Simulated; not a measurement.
System: Re, space group Fm-3m (No. 225).

Structure:
```yaml
crystal:
  lattice:
    - [0.00000, 1.97500, 1.97500]
    - [1.97500, 0.00000, 1.97500]
    - [1.97500, 1.97500, 0.00000]
  atoms:
    - { symbol: Re, position: [0.00000, 0.00000, 0.00000] }
```

Calculation: homogeneous strain of a crystal along one Voigt pattern with engineering shear, fractional coordinates fixed, by plane-wave density functional theory with PAW datasets, free energies less that of the undisturbed cell; scalar-relativistic. Level: PBE, no spin polarisation.

wave cutoff 420 eV; k mesh 20×20×20; occupations Gaussian; smearing width 0.15 eV; k shift (0, 0, 0) (mesh steps); start as given; strain pattern (0, 1, 0, 0, 0, 0) (xx yy zz yz xz xy with engineering shear).

Describe the result: the energy change against strain. The strain takes the values −0.0200, −0.0150, −0.0100, −0.0050, 0.0000, 0.0050, 0.0100, 0.0150, 0.0175, 0.0200.

The energy falls towards negative values, so the start isn't a stationary minimum along this path. The energy change is −7.64 meV/atom at strain −0.0200 and 26.93 meV/atom at 0.0200; the lowest computed point is at strain −0.0150 (−7.65 meV/atom). The slope of stress against strain at the start, which at zero pressure is the clamped-ion constant C22, is 502 GPa. The tensile stress at start is 9.15 GPa.

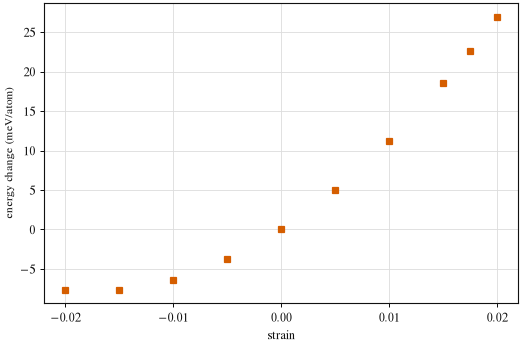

Caveats: reference crystal is not relaxed.

Timing: 10 of the runs behind this (PBE single point) took 2.6 to 9.1 s of wall time each (median 7 s), on one thread (processor not recorded). Launch command: `dft run input.yaml --threads 1 --pin off --max-ram 1228MiB --backend cpu --events-out ev --progress --plain --runs-dir out`. The program was a development build.
